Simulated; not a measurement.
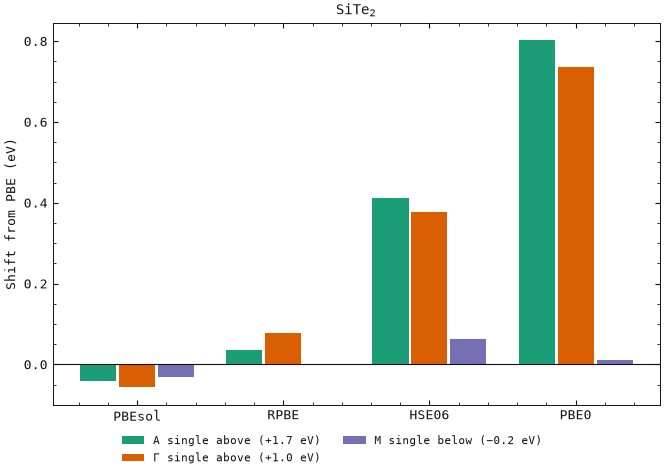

Levels near the Fermi level of CdI2-type SiTe₂, space group P-3m1, 3 atoms in the cell (a = 3.800 Å, c = 7.079 Å (hexagonal axes)), a metal, by five methods on one cell, as shifts from PBE. Each level is counted from the Fermi level of its run and named by k point, degeneracy (spin aside) and side; the legend gives its PBE energy.

Q: Which method departs most from PBE, and how?

A: PBE0: it moves A single above by +0.80 eV, Γ single above by +0.74 eV and M single below by +0.01 eV.

| method | A single above (eV) | Γ single above (eV) | M single below (eV) |
| --- | --- | --- | --- |
| PBE | 1.73 | 0.97 | −0.15 |
| PBEsol | 1.69 | 0.91 | −0.18 |
| RPBE | 1.77 | 1.04 | −0.15 |
| HSE06 | 2.14 | 1.34 | −0.09 |
| PBE0 | 2.53 | 1.70 | −0.14 |

Settings. PBE: built-in PAW, 8×8×4 k mesh, 420 eV cutoff, Gaussian smearing of 0.011 eV. PBEsol: built-in PAW, 8×8×4 k mesh, 420 eV cutoff, Fermi-Dirac smearing of 0.05 eV. RPBE: RPBE with D3(BJ) dispersion, built-in PAW, 8×8×4 k mesh in the self-consistent step, 420 eV cutoff, Methfessel-Paxton smearing of 0.15 eV. HSE06: built-in PAW, 6×6×4 k mesh, 420 eV cutoff, Fermi-Dirac smearing of 0.05 eV. PBE0: built-in PAW, 6×6×4 k mesh, 420 eV cutoff, Fermi-Dirac smearing of 0.05 eV. No run carries moments or holds spin-orbit coupling.

Spin-orbit coupling is left out, which matters for Te. The cell comes from a database of computed structures, and whether it is the stable form of this composition wasn't checked. PBEsol, HSE06 and PBE0: the PAW data sets were made with another functional. HSE06 and PBE0: the k mesh is thin for exact exchange. PBEsol: this functional lacks dispersion, which binds the layers, so the pressure across them comes out too large. RPBE: the potentials were made for another functional. PBE0: unscreened exact exchange wrongly thins out the states at the Fermi level of a metal. The meshes or smearings differ, which moves the Fermi levels.

Time and hardware: 5 timed runs behind this (inputs of 3 atoms) took 2 to 87 s of wall time each (median 5.4 s), on 1 to 2 threads of various AMD EPYC, Arm Neoverse and Intel Xeon processors, plus one NVIDIA H100 GPU for 2 of the runs. Among them: PBE single point, 2 s on 2 threads; PBEsol single point, 3.9 s on one thread; PBE0 single point, 60 s on one NVIDIA H100 GPU, with 2 threads; HSE06 band structure, 87 s on one NVIDIA H100 GPU, with 2 threads. This isn't a like-for-like benchmark. The hosts were shared, and the program was a development build.
